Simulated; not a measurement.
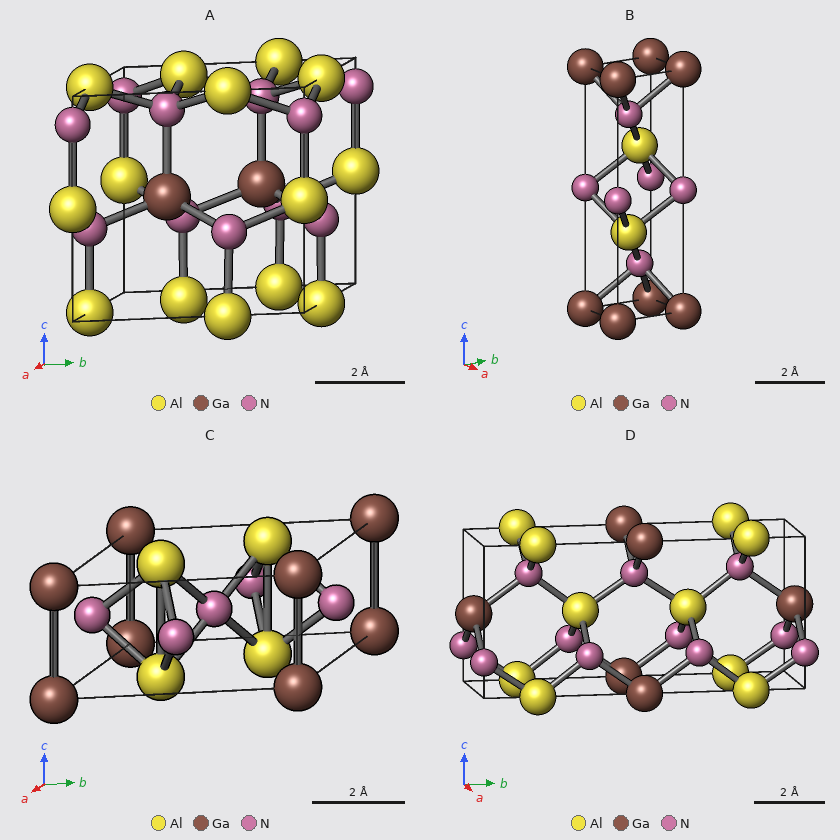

Four structures of Al$_{2}$GaN$_{3}$, each relaxed to rest (conventional cells in solid outline, small ones repeated, each panel with its own scale). Method: DFT PBE, scalar-relativistic, plane waves, PAW, without spin polarisation.

Question: What are the structures shown?

Answer: A: 12 atoms a cell on a primitive hexagonal lattice, P31m; B: 6 atoms a cell on a primitive hexagonal lattice, P-3m1; C: CeCo₃B₂ type, P6/mmm; D: 12 atoms a cell on a body-centred orthorhombic lattice, Imm2.

Question: Rank them by energy, lowest first.

Answer: A, then D (+11 meV/atom), B (+289 meV/atom) and C (+1174 meV/atom), energies at zero smearing.

Question: Collect the results in a table.

Answer:
| panel | structure | E − E(lowest) (meV/atom) | volume (Å³/atom) | gap (eV) |
| --- | --- | --- | --- | --- |
| A | P31m | 0 | 11.0 | 3.20 |
| D | Imm2 | 11 | 11.0 | 3.06 |
| B | P-3m1 | 289 | 8.9 | 2.71 |
| C | P6/mmm | 1174 | 11.0 | metal |

Some of these may be structure types tried for this composition rather than known phases, and the most stable form need not be among them. Gaps are taken on the k-mesh or band path of each run.

Time and hardware: 4 timed runs behind this (inputs of 6 to 12 atoms) took 9.9 s to 8.8 min of wall time each, on one thread of various Arm Neoverse and Intel Xeon processors. Launch command: `dft run input.yaml --threads 1 --pin off --max-ram 2560MiB --backend cpu --events-out ev --progress --plain --runs-dir out`. The hosts were shared with other jobs. The program was a development build.
